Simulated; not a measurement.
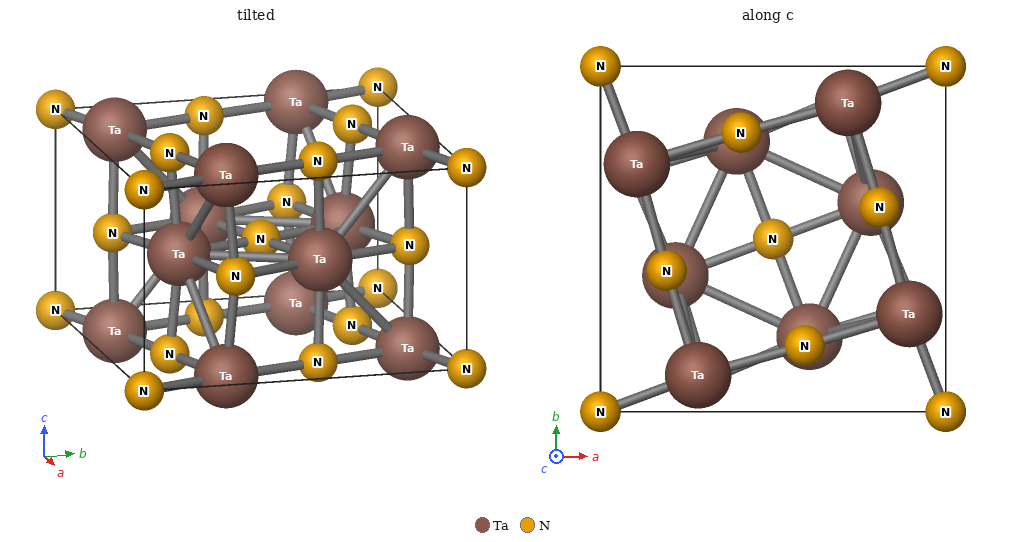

Ball-and-stick drawing of the structure, looking slightly off an axis and along the c axis. The parallelepiped is the conventional unit cell. Cell: a = 6.87 Å, b = 6.87 Å, c = 4.26 Å, α = 90.00°, β = 90.00°, γ = 90.00°.

It goes back to a structure listed in the Materials Project. Earlier steps of the study, as a rule a relaxation of our own, may have changed the cell and positions, so they can lie some per cent off the listed ones. The program was used for an electronic-structure calculation on it.

Q: Characterise what is shown.

A: The stoichiometry is Ta4N5. The symmetry is that of I4/m (No. 87), on a body-centred tetragonal lattice. Cell content 8 Ta, 10 N; Z = 2. Taking every contact within bonding distance, one finds Ta 10 and N 4 to 5 (mean 4.8). Some metal-metal contacts may not be counted.

All computed values are from DFT r2SCAN, scalar-relativistic, plane waves, PAW. Settings: plane waves to 500 eV, k-points about 0.17 Å⁻¹ apart, Gaussian smearing of 0.1 eV, no spin polarisation.

Q: Is it conducting or gapped at this level?

A: No gap: in this calculation bands cross the Fermi level.

Q: What net charge does each kind of atom have (Bader)?

A: Ta +2.20 e; N -1.77 to -1.69 e.

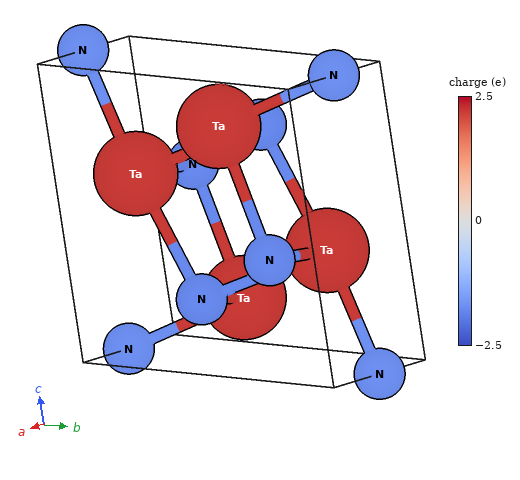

The atoms coloured by those charges. The run's cell of 9 atoms is drawn in a reduced setting, so axes and origin can differ from the first picture.

Q: Is the structure relaxed at this level of theory?

A: Yes. All forces vanish to within 0.01 eV/Å. The pressure is 0.0 GPa, close to zero.

Time and hardware: the r2SCAN single point behind this (9 atoms in its input) took 99 s of wall time on 2 threads of AMD EPYC 9R45 (Zen 5), with a peak memory of 2.2 GiB. Launch command: `dft run input.yaml --threads 2 --pin off --max-ram 5120MiB --backend cpu --events-out ev --progress --plain --runs-dir out`. The host was shared with other jobs. The program was a development build.
